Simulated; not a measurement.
**Al2O3: 8 runs along one coordinate**

System: Al2O3 (C2/m, 5 atoms in the cell).
Method: DFT LDA, scalar-relativistic, plane waves, PAW, no spin polarisation.

The 8 runs differ only in the geometry, by a strain of the cell at fixed fractional positions. Against run 4, the strain is εxx = −0.86 η and εyy = η. The structure derives from a Materials Project entry.

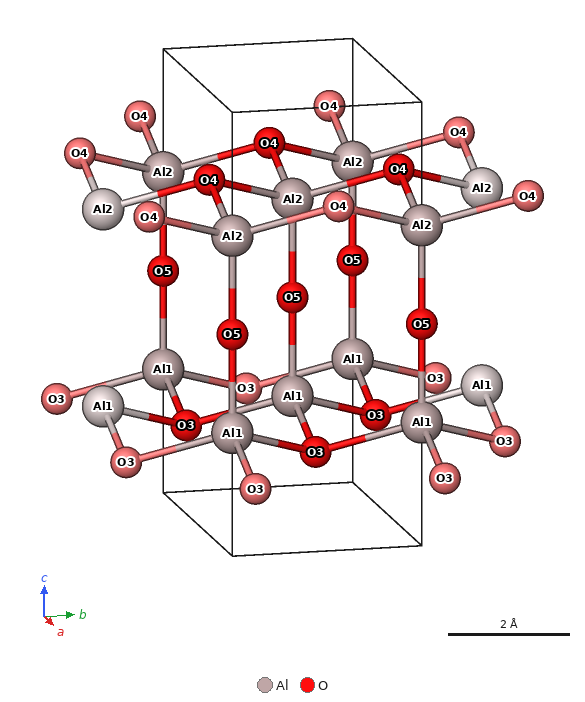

Figure 1. The structure of run 4 (ball-and-stick view of the cell 2 times as large as that of the calculation, set on its symmetry axes, seen slightly off an axis; neighbours outside the cell are drawn fainter; atoms are numbered from 1 in the order of the input).

## Input of run 4
```yaml
crystal:
  lattice:
    - [3.2437937348, 0.0, 0.0]
    - [-1.6218968674, 2.4172252982, 0.0]
    - [0.0, 0.0, 7.5746360022]
  atoms:
    - { symbol: Al, position: [0.0, 0.0, 0.277951] }
    - { symbol: Al, position: [0.0, 0.0, 0.722049] }
    - { symbol: O, position: [0.3333333333, 0.6666666667, 0.199454] }
    - { symbol: O, position: [0.6666666667, 0.3333333333, 0.800546] }
    - { symbol: O, position: [0.0, 0.0, 0.5] }
basis:
  ecutwfc: 420
kpoints:
  mp_grid: { grid: [12, 12, 4] }
hamiltonian:
  xc: lda
scf:
  occupations: { method: gaussian, width: 0.05 }
output:
  forces: true
  stress: true
  eigenvalues: true
```

Command:
```bash
dft run input.yaml --threads 1 --pin off --max-ram 2560MiB --backend cpu --events-out ev --progress --plain --runs-dir out
```

Lattice vectors (Å) and fractional positions of run 4:
```
   3.243794    0.000000    0.000000
  -1.621897    2.417225    0.000000
   0.000000    0.000000    7.574636
Al  0.000000  0.000000  0.277951
Al  0.000000  0.000000  0.722049
O   0.333333  0.666667  0.199454
O   0.666667  0.333333  0.800546
O   0.000000  0.000000  0.500000
```

Run 5 differs from it as follows:
```diff
-    - [3.2437937348, 0.0, 0.0]
-    - [-1.6218968674, 2.4172252982, 0.0]
+    - [3.1306381394, 0.0, 0.0]
+    - [-1.5653190697, 2.5152209184, 0.0]
```

## Results, with one run withheld

```csv
run,strain parameter η (%),"free energy per atom, from the lowest run given (meV)",pressure (GPa),gap on the mesh (eV)
1,−8.1081,355.30,4.01,1.58
2,−6.0757,263.08,0.89,1.64
3,−4.0541,185.36,−1.69,1.72
4,0.0000,68.37,−5.49,1.88
5,4.0541,?,?,?
6,12.1622,0.00,−7.66,2.00
7,20.2703,200.50,−2.28,1.06
8,24.3243,391.70,2.66,0.32
```

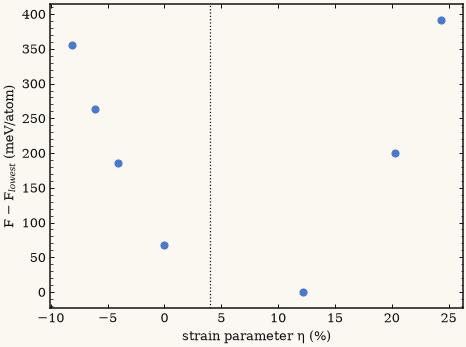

Figure 2. Free energy per atom of the runs given; the dotted line marks run 5.

Fit the runs given and predict run 5.

A cubic polynomial in the coordinate, fitted to the 7 runs given, misses them by at most 4.37 meV per atom. With x = η − 5.5027, it reads F = −19.129 − 7.6698 x + 1.4941 x² + 0.0035487 x³ (meV per atom). At run 5 it gives −4.89 meV per atom, and the run itself gives −0.54. The fit has its minimum at η = 8.0463 %. The gap on the mesh lies between 0.32 eV (run 8) and 2.05 eV (run 5); run 5 has 2.05 eV. These are gaps of this functional on this mesh, which can miss the band edges; they aren't the measured gap.

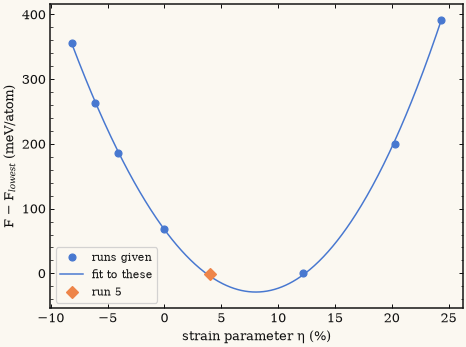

Figure 3. The fit and the withheld run.

## Output, shortened to warnings, some set-up lines, iterations and results (run 5)
```
Basis set: ecut = 420 eV, 1157 PW (Γ)
Symmetry: 4 space group operations
k-points: 164 of 576
Initial density: superposition of atomic densities (neutral atoms: chi_scale 0, normalization atom), corrected by the library's trained network
[...]
SCF iter   1: F=—  HF=-2698.017152 eV  |F-HF|=—  |Δ(HF+E_count)|=         —  Δρ=1.59e-2  dr2=1.43e-1  ethr=1.77e-3  ⟨swp⟩=6.0  Hψ=16505  notcnv=0
SCF iter   2: F=—  HF=-2697.985283 eV  |F-HF|=—  |Δ(HF+E_count)|=   3.19e-2  Δρ=9.46e-3  dr2=3.09e-2  ethr=5.97e-4  ⟨swp⟩=2.5  Hψ=6357  notcnv=0  defer=164
SCF iter   3: F=—  HF=-2697.975717 eV  |F-HF|=—  |Δ(HF+E_count)|=   9.57e-3  Δρ=1.71e-3  dr2=7.47e-4  ethr=1.29e-4  ⟨swp⟩=2.0  Hψ=4753  notcnv=0
SCF iter   4: F=—  HF=-2697.975440 eV  |F-HF|=—  |Δ(HF+E_count)|=   2.77e-4  Δρ=5.13e-4  dr2=1.55e-4  ethr=3.11e-6  ⟨swp⟩=2.8  Hψ=4735  notcnv=0
SCF iter   5: F=—  HF=-2697.975402 eV  |F-HF|=—  |Δ(HF+E_count)|=   3.81e-5  Δρ=8.76e-5  dr2=1.85e-6  ethr=6.45e-7  ⟨swp⟩=2.3  Hψ=4199  notcnv=0
SCF iter   6: F=—  HF=-2697.975402 eV  |F-HF|=—  |Δ(HF+E_count)|=   2.31e-7  Δρ=2.24e-5  dr2=1.27e-7  ethr=7.71e-9  ⟨swp⟩=2.0  Hψ=4259  notcnv=0
SCF iter   7: F=-2697.975402 eV  HF=-2697.975402 eV  |F-HF|=8.84e-9  |Δ(HF+E_count)|=   1.06e-9  Δρ=6.86e-6  dr2=2.06e-8  ethr=4.17e-10  ⟨swp⟩=4.0  Hψ=8763  notcnv=0
SCF 1 converged in 7 iterations: F = -2697.975402 eV  dr2 = 2.06e-8
SCF converged after 7 iterations
Free energy (F): -2697.975402 eV
Harris-Foulkes:  -2697.975402 eV  (|F-HF|=8.84e-9)
Internal energy: -2697.975402 eV  (E = F + TS)
E sigma→0 (E₀):  -2697.975402 eV
Fermi energy:    5.749498 eV
--- Per-component energies (eV) ---
  E_band       = -64.892565
  E_kinetic    = 577.793297
  E_local      = -1327.518612  (includes V_loc(G=0)·N_el)
  E_nonlocal   = 170.624565
  E_hartree    = 487.379180
  E_xc         = -297.536557
  E_vxc        = -340.017407  (∫ρ·V_xc dr)
  E_paw        = -1330.007695  (= ΣΔE_a)
  E_vpaw       = -120.542865  (= ΣTr[D̂ρ^β])
  E_aug_tail   = 0.007691  (compensation charges beyond the density's cutoff)
  E_ewald      = -979.119468
  E_core_change = 0.402198  (= ΣΔE_core)
  E_smearing   = -0.000000  (= −TS)
  E_closure    = 0.000000  (closes the sum)
  Σ components = -2697.975402   (vs F -2697.975402, Δ=0.00e0)
--- Forces (eV/Å), atoms counted from 1 ---
  atom   1  Al     0.00000000    -0.52446503     0.29761563
  atom   2  Al     0.00000000     0.52446503    -0.29761563
  atom   3  O      0.00000000     0.63385520     0.39578115
  atom   4  O      0.00000000    -0.63385520    -0.39578115
  atom   5  O      0.00000000     0.00000000     0.00000000
  max |Σ_I F_I| component: 0.00e0 eV/Å
--- Stress (GPa, compression-positive) ---
      -15.810713       0.000000       0.000000
        0.000000       1.115200      -3.307248
        0.000000      -3.307246      -8.222858
  P = ⅓ Tr σ = -7.6395 GPa (-76.395 kbar)
```

Run times: 8 timed runs behind this (LDA single point; inputs of 5 atoms) took 11 to 14 s of wall time each (median 13 s), on one thread of Intel Xeon at 2.5 GHz (Skylake/Cascade Lake). The hosts were shared, so the times are rough. The program was a development build.
